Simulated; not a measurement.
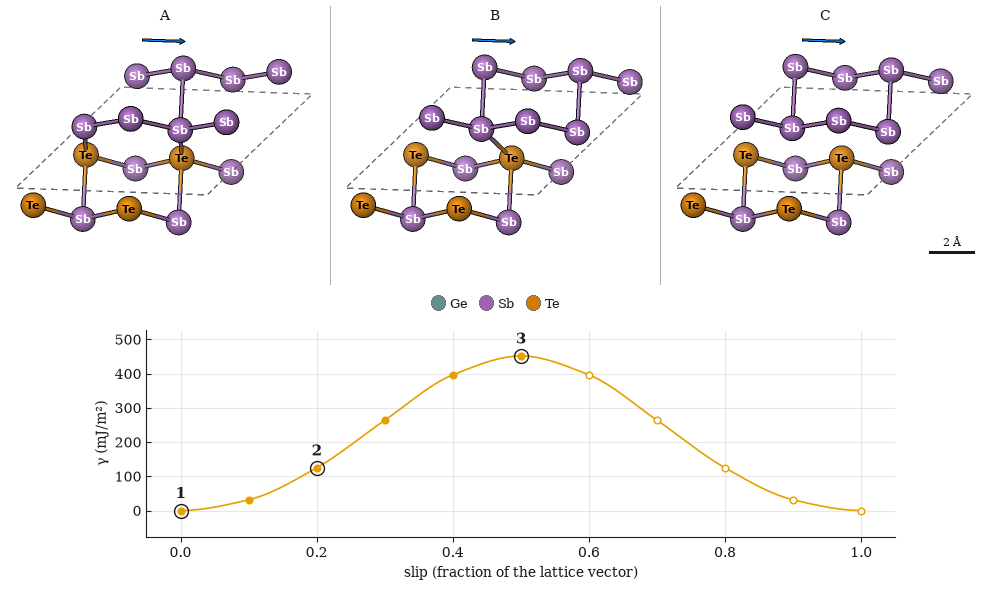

Energy scan for crystalline GeSb4Te4 (P-3m1), in which the crystal above a cut along the (0 0 1) plane of the conventional cell (between a plane of Te below and one of Sb above, 2.65 Å apart) is slid rigidly by fractions of an in-plane lattice vector 4.33 Å long (a generalised stacking fault). One cut stands in each cell, which starts 17.6 Å high; nothing is relaxed, and the dashed outline marks the cut, the arrow on top the direction of slip. The frames are shuffled; the numbered points of the plot belong to them. Hollow markers are points alike by symmetry, not computed again. The picture is a ball-and-stick view of the layers on both sides of the cut, seen obliquely from above.

All numbers below come from an electronic-structure code, DFT PBE, scalar-relativistic, plane waves, PAW. Set-up: plane-wave cutoff 420 eV; k-point mesh 9 × 9 × 2; occupations gaussian; smearing width 0.03 eV; no spin polarisation. Energies (free energies at the smearing named) are counted from the relaxed crystal.

Q: Which frame belongs to which numbered point?

A: Point 1 is frame C (the slip 0.00, 0 mJ/m²); 2 is frame B (the slip 0.20, 125 mJ/m²); 3 is frame A (the slip 0.50, 452 mJ/m²). The curve starts and ends at zero, since a full lattice vector restores the crystal. Its highest computed point is 452 mJ/m² at slip 0.50, which the unstable stacking-fault energy of this rigid path equals or slightly exceeds. No local minimum shows among the points, so there is no metastable fault on this line. The path is symmetric about half-way. Relaxation across the fault would lower the values.

Limits of the set-up: without a dispersion correction the spacing of layers or molecules that only dispersion holds together is unreliable.

Time and hardware: 6 of the runs behind this (PBE single point; inputs of 9 atoms) took 5.8 to 51 s of wall time each (median 33 s), on 2 threads of AMD EPYC 9R45 (Zen 5). Launch command: `dft run input.yaml --threads 2 --pin off --max-ram 5120MiB --backend cpu --events-out ev --progress --plain --runs-dir out`. The hosts were shared, and the program was a development build.
